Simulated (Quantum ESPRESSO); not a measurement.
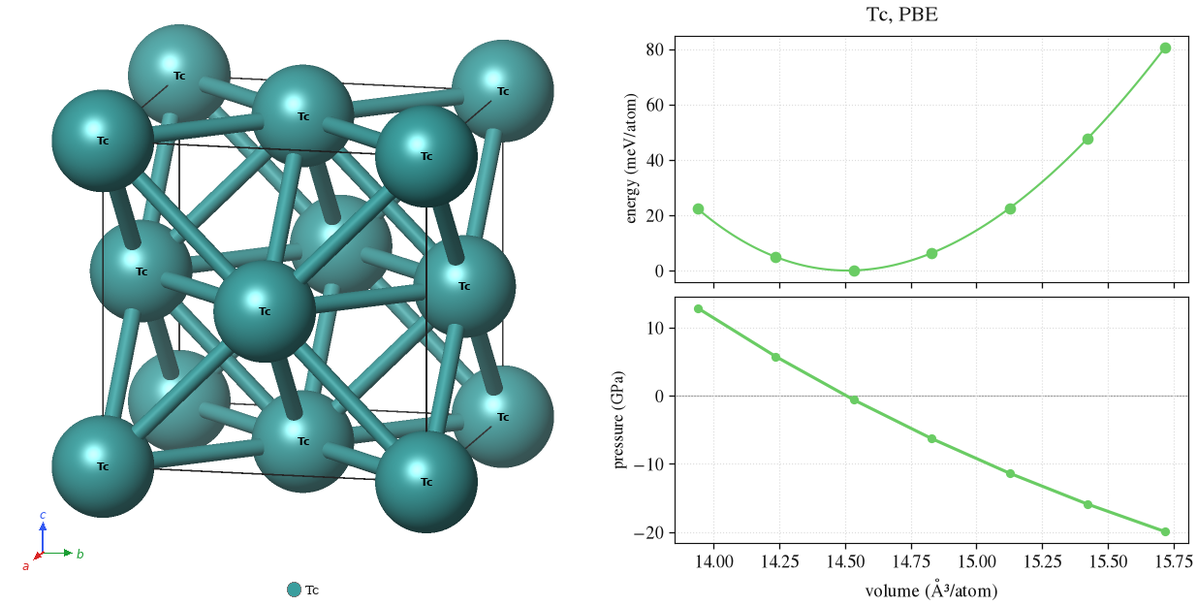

The picture above shows the energy and pressure against volume for Tc, space group Fm-3m (No. 225). The conventional cell is drawn beside the plot.

The given structure:
```xyz
1
Lattice="0.0000 1.9500 1.9500 1.9500 0.0000 1.9500 1.9500 1.9500 0.0000" Properties=species:S:1:pos:R:3 pbc="T T T"
Tc    0.0000    0.0000    0.0000
```

How it was computed, with Quantum ESPRESSO 7.5: plane-wave DFT, no spin polarisation; energies at scaled volumes of the given cell, shape and fractions fixed, counted from the fit's minimum, third-order Birch-Murnaghan fit. Level: PBE.

- k mesh: 12×12×12
- occupations: Fermi–Dirac
- smearing width: 0.05 eV
- potentials: SSSP 1.3 efficiency PBE
- wave cutoff: 816.3 eV
- density cutoff: 3265 eV

**How stiff is the solid, and where is its volume at rest?**

A third-order Birch–Murnaghan fit gives V0 = 14.51 Å³/atom, B0 = 296 GPa and B′ = 4.5.

**How does the pressure vary with volume?**

It falls from 12.83 GPa at volume 13.94 Å³/atom to −19.95 GPa at 15.72 Å³/atom, and changes sign near 14.50 Å³/atom.

Run time: a run of the PBE equation of state behind this needed 48 s (wall time) on one thread of Arm Neoverse V2. Command: `OMP_NUM_THREADS=1 pw.x -in pw.in > pw.out`. The host was shared, so the time is rough.
